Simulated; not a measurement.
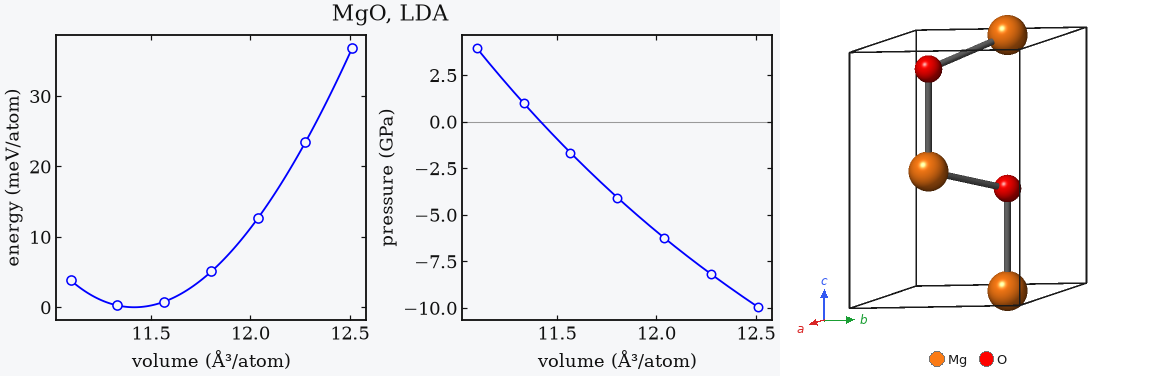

How it was computed, with an electronic-structure code: all-electron LAPW DFT, no spin polarisation; energies at scaled volumes of the given cell, shape and fractions fixed, counted from the fit's minimum, third-order Birch-Murnaghan fit. Level: LDA.

| setting | value |
| --- | --- |
| k mesh | 9×9×6 |
| occupations | Fermi–Dirac |
| smearing width | 0.05 eV |
| potentials | all electron LAPW, scalar relativistic |
| program settings | basis error eV/atom 0.002 |

Cell as given: a = 3.308 Å, b = 3.308 Å, c = 4.983 Å, α = 90.00°, β = 90.00°, γ = 120.00°; 4 atoms.

Figure. Energy and pressure against volume for MgO, space group P6_3mc (No. 186). The conventional cell is drawn beside the plot.

A third-order Birch–Murnaghan fit gives V0 = 11.42 Å³/atom, B0 = 131 GPa and B′ = 4.0. The energy is 3.86 meV/atom at volume 11.10 Å³/atom and 36.83 meV/atom at 12.51 Å³/atom; the lowest computed point is at volume 11.33 Å³/atom (0.26 meV/atom), and no other minimum shows. The pressure falls from 3.96 GPa at volume 11.10 Å³/atom to −9.97 GPa at 12.51 Å³/atom, and changes sign near 11.42 Å³/atom.

Caveats: the atomic fractions, and in a volume scan the shape, are frozen while scaling, which makes layered, chain and framework solids too stiff.

Run time: the LDA equation of state behind this (4 atoms in its input) took 80 s of wall time on 2 threads of AMD EPYC 7R43 (Zen 3). The host was shared with other jobs. The program was a development build.
